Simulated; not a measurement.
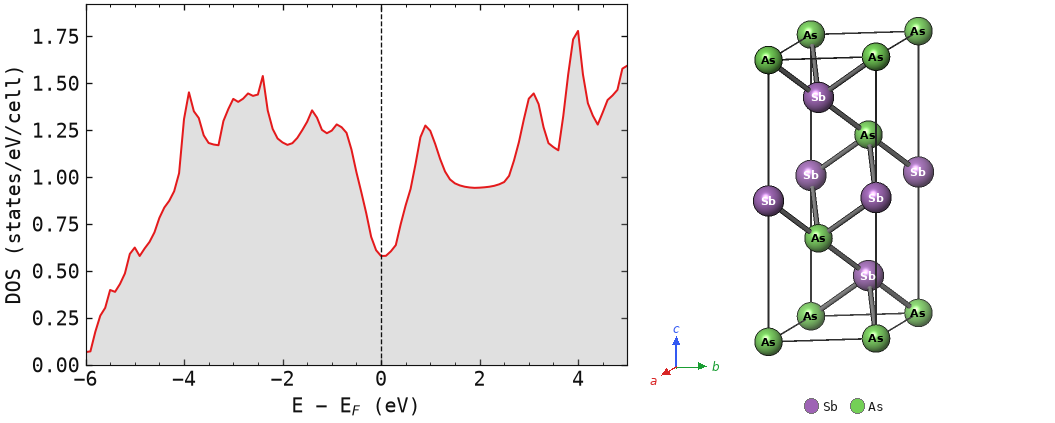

Density of states, beside the structure. Energies are counted from the Fermi level.

Structure: SbAs, space group R-3m, 2 atoms in the primitive cell; a = 4.025 Å, c = 10.837 Å (hexagonal axes).

Computed with an electronic-structure code: PBE, built-in PAW, no spin polarisation, no spin-orbit coupling, 8×8×8 k mesh in the self-consistent step, 420 eV cutoff, Fermi-Dirac smearing of 0.025 eV.

Metal or insulator, and how many states lie at the Fermi level?

It is a metal. The density of states at the Fermi level is about 0.61 per eV and cell (mean within 0.25 eV), or 0.31 per atom.

The density of states comes from the program's own step for it, whose mesh and broadening can differ from those of the self-consistent step. Spin-orbit coupling is left out, which matters for Sb and As. Most measured crystals of this composition in the Crystallography Open Database have another space group (No. 160).

Timing: the run behind this (2 atoms in its input) took 7.5 s (wall time) on one thread of Arm Neoverse V1, with a peak memory of 0.36 GiB. The host was shared, and the program was a development build.
